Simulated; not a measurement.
# Sb₂Te₃: what the fields show

```
CELL_PARAMETERS angstrom
4.26400 0.00000 0.00000
-2.13200 3.69273 0.00000
0.00000 0.00000 30.45800
ATOMIC_POSITIONS crystal
Te 0.00000 0.00000 0.00000
Te 0.66667 0.33333 0.33333
Te 0.33333 0.66667 0.66667
Te 0.00000 0.00000 0.21280
Te 0.66667 0.33333 0.54613
Te 0.33333 0.66667 0.87947
Te 0.66667 0.33333 0.12053
Te 0.33333 0.66667 0.45387
Te 0.00000 0.00000 0.78720
Sb 0.33333 0.66667 0.26787
Sb 0.00000 0.00000 0.60120
Sb 0.66667 0.33333 0.93453
Sb 0.33333 0.66667 0.06547
Sb 0.00000 0.00000 0.39880
Sb 0.66667 0.33333 0.73213
```

Space group R-3m; not relaxed (largest force 0.4 eV/Å).

All numbers below come from an electronic-structure code, the program Kohn-Sham DFT of a periodic cell, BLYP with D4, built-in PAW.

Core electrons are frozen (PAW), and the valence fields are smoothed inside the atomic spheres.

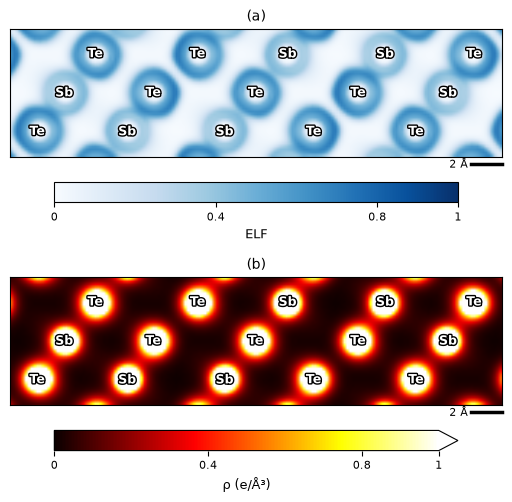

Figure 1. (a) ELF; (b) valence charge density (pseudo) on the (110) plane of the conventional cell.

### What do the fields say about this system?

Atoms in the plane: Te and Sb.
Sb–Te (2.98 Å): the density is about 0.32 e/Å³ at the midpoint; the ELF peaks at about 0.65 in the valence shell of Te, 1.3 Å from its nucleus, and is about 0.60 at the midpoint.
Sb–Te (3.17 Å): ρ is about 0.23 e/Å³ halfway; the ELF peaks at about 0.65 in the valence shell of Te, 1.3 Å from its nucleus, and is about 0.45 at the midpoint.
Between the atoms the lowest density in this plane is 0.01 e/Å³.

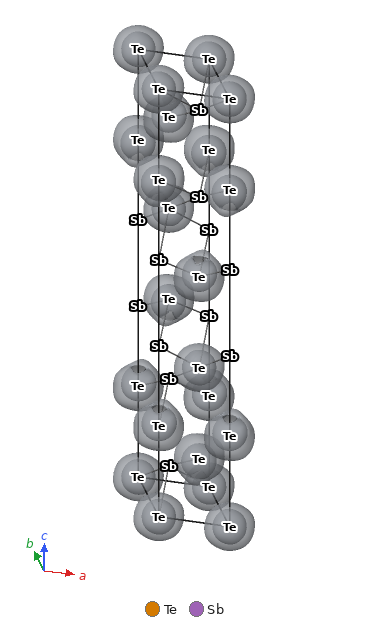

Figure 2. Isosurface of the electron localisation function at 0.55 (grey), seen at an oblique angle. Core shells and regions of very low density are left out. Sticks mark near contacts.

### What do the ELF domains correspond to?

At this value the surface marks out six regions on Te in which the atom's valence shell and bonds are merged and three regions wrapped around Te (the valence shell of each), counted in one cell of 15 atoms. Regions shared between cells count once.

Time and hardware: the BLYP+D4 single point behind this (5 atoms in its input) took 12 s of wall time on 2 threads of Arm Neoverse V2, with a peak memory of 0.54 GiB. Command: `dft run input.yaml --threads 2 --pin off --max-ram 5120MiB --backend cpu --events-out ev --progress --plain --runs-dir out`. The host was shared with other jobs. The program was a development build.
